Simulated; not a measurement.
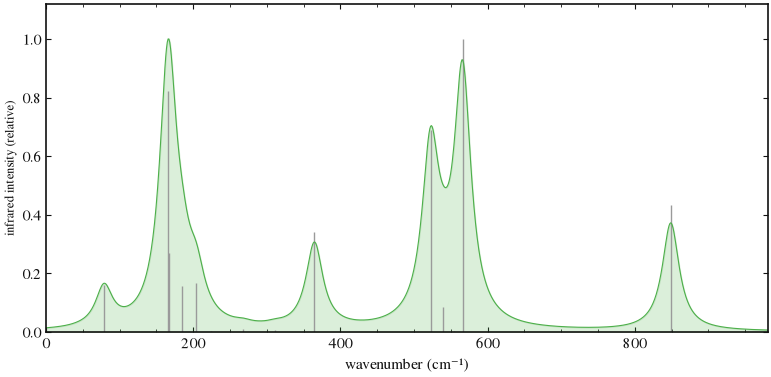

The picture above shows the infrared spectrum of the zone-centre phonons. Lines are broadened by Lorentzians of 28 cm⁻¹ full width; the spectrum is scaled to its strongest line. These are zero-field (TO) frequencies; inactive modes don't show.

Method: perturbation theory at the zone centre of a relaxed insulator, optical modes (intensities summed over a level), dielectric tensors and Born charges, a negative frequency is imaginary, spin-unpolarised plane waves. Level: PBEsol.

For which of these solids was it computed?
A. Ta₂O₅, Pmmn (No. 59), 13.8 Å³/atom
B. Li₂O, Pnma (No. 62), 7.6 Å³/atom
C. Sc₂Si₂O₇, C2/m (No. 12), 11.5 Å³/atom

Answer. A, Ta₂O₅: strongest line at 566.0, highest clear line at 848.8 cm⁻¹. The others give: Li₂O, strongest line at 287.4, highest clear line at 574.5 cm⁻¹; Sc₂Si₂O₇, strongest line at 865.7, highest clear line at 1128.2 cm⁻¹.

For Li₂O, limits of the calculation: empty bands loosely converged; reference bands not vouched for.

For Sc₂Si₂O₇, limits of the calculation: empty bands loosely converged; reference bands not vouched for.

For Ta₂O₅, limits of the calculation: empty bands loosely converged; response not fully shown to be converged on the k mesh; reference bands not vouched for.

Time and hardware: 3 timed runs behind this (PBEsol phonon) needed 36 s to 2.6 min of wall time each, on one NVIDIA H100 GPU, with 2 threads of AMD EPYC 7R13 (Zen 3). The hosts were shared, and the program was a development build.
